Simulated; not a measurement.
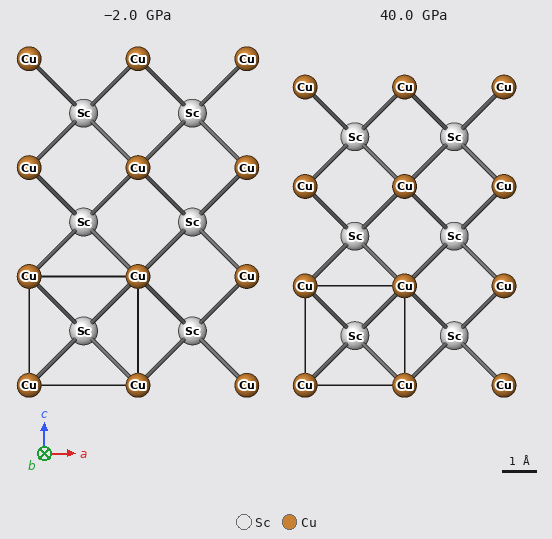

A crystal of ScCu (set up in Pm-3m), relaxed (cell and atoms) at several target pressures. The picture shows the first and the last member. The picture is a ball-and-stick view of the cell of the calculation, repeated 2 × 1 × 3 with one cell outlined, seen along the b axis.

Computed with an electronic-structure code: DFT r2SCAN, scalar-relativistic, plane waves, PAW. Settings: plane-wave cutoff 500 eV; k-point mesh 14 × 14 × 14; occupations gaussian; smearing width 0.1 eV; no spin polarisation; cell and atoms relaxed; force threshold 0.008 eV/Å.

```json
{"pressure (GPa)": "−2.0", "volume (Å³/atom)": "17.325", "a (Å)": "3.260"}
{"pressure (GPa)": "0.0", "volume (Å³/atom)": "16.959", "a (Å)": "3.237"}
{"pressure (GPa)": "2.0", "volume (Å³/atom)": "16.608", "a (Å)": "3.215"}
{"pressure (GPa)": "5.0", "volume (Å³/atom)": "?", "a (Å)": "?"}
{"pressure (GPa)": "10.0", "volume (Å³/atom)": "15.539", "a (Å)": "3.144"}
{"pressure (GPa)": "20.0", "volume (Å³/atom)": "14.557", "a (Å)": "3.076"}
{"pressure (GPa)": "40.0", "volume (Å³/atom)": "13.201", "a (Å)": "2.978"}
```

Fill in the missing row.

Answer. Murnaghan's form V = V₀(1 + B′P/B₀)^(−1/B′), with V₀ = 16.959 Å³ from the row at zero pressure, fits the other rows with B₀ = 96.9 GPa and B′ = 3.71 (largest miss 0.017 Å³). At 5.0 GPa it gives 16.959 × (1 + 3.71 × 5.0/96.9)^(−1/3.71) = 16.177 Å³ per atom. The calculation gives 16.180 Å³/atom (a = 3.187 Å). The estimate is 0.003 Å³/atom too low. From the first member to the last: Sc–Sc 3.260 → 2.978 Å, Cu–Sc 2.823 → 2.579 Å.

The whole series:

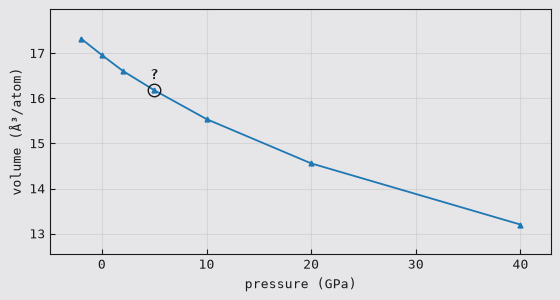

Each member starts from this one structure; whether another phase lies lower wasn't checked.

Time and hardware: 7 of the runs behind this (inputs of 2 atoms) took 27 to 41 s of wall time each (median 34 s), on one thread of Arm Neoverse V2. Among them: r2SCAN cell relaxation, 41 s. Launch command: `dft run input.yaml --threads 1 --pin off --max-ram 2560MiB --backend cpu --events-out ev --progress --plain --runs-dir out`. The hosts were shared, so the times are rough. The program was a development build.
